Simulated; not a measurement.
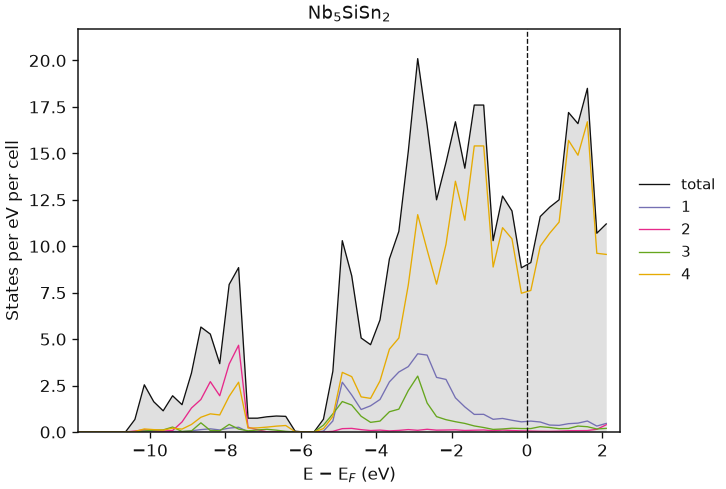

Density of states. Energies are counted from the Fermi level. The partial curves are projected on Löwdin-orthogonalised atomic shells.

Structure: Nb5SiSn2, space group I4/mcm, 16 atoms in the cell.

Level of theory: DFT with PBE, PAW plane waves, no spin polarisation, 7×7×7 k mesh, 420 eV cutoff, Fermi-Dirac smearing of 0.1 eV.

Q: Assign each number in the legend. The candidates: Nb 4d, Si 3p, Sn 5p, Sn 5s.

A: 1 is Sn 5p; 2 is Sn 5s; 3 is Si 3p; 4 is Nb 4d.

Q: What is the density of states at the Fermi level?

A: It is a metal. The density of states at the Fermi level is about 9 per eV and cell (mean within 0.25 eV), or 0.56 per atom.

Timing: the run behind this (16 atoms in its input) took 3.7 min of wall time on one thread of Intel Xeon Platinum 8375C (Ice Lake). The host was shared, so the time is rough. The program was a development build.
